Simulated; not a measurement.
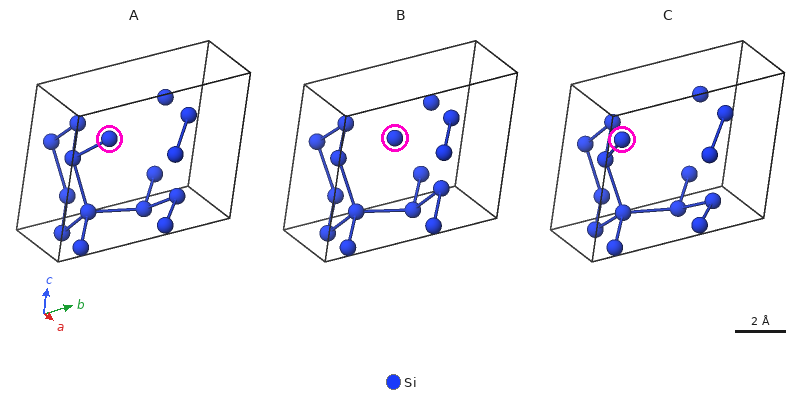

3 geometries from a converged minimum-energy path of a defect cell of composition Si (cell charge +2) (15 atoms in the cell), shuffled. Style: ball-and-stick. Shown: the reduced simulation cell (origin moved), slightly off an axis. The moving atom is ringed, with any periodic copies. Lengths and directions refer to the drawn axes. Bonds to atoms that aren't drawn are left out.

Level of theory: DFT PBEsol, scalar-relativistic, plane waves, PAW. Run with plane-wave cutoff 420 eV; k-point mesh 3 × 3 × 3; Gaussian smearing 0.02 eV; 3 movable images; climbing image.

Question: Which frame is the top of the path?

Answer: B. In order along the path, whose images run from 0 to 4: B (image 2, +2.09 eV), A (image 3, +0.85 eV), C (image 4, 0.00 eV). A Si atom travels furthest, 3.31 Å from end to end, along [1 −3 1], on a straight line. At the highest image its nearest neighbour (Si) is 2.89 Å away, against 2.31 Å at the start, and the surrounding atoms stand up to 0.35 Å off the mean of their end positions. Breaking: 3 Si–Si (2.31 → 4.63 Å). Forming: 3 Si–Si (4.63 → 2.31 Å).

Limits of the set-up: the periodic images lie only 7.7 Å apart, so the values are limited by the cell's size; the cell is charged, on a uniform background, and energies carry no finite-size correction.

Run time: the PBEsol path search behind this (15 atoms in its input) took 2.5 min (wall time) on 4 threads of Arm Neoverse V2, with a peak memory of 1.3 GiB. Command: `dft run input.yaml --threads 4 --pin off --max-ram 10240MiB --backend cpu --events-out ev --progress --plain --runs-dir out`. The host was shared, so the time is rough. The program was a development build.
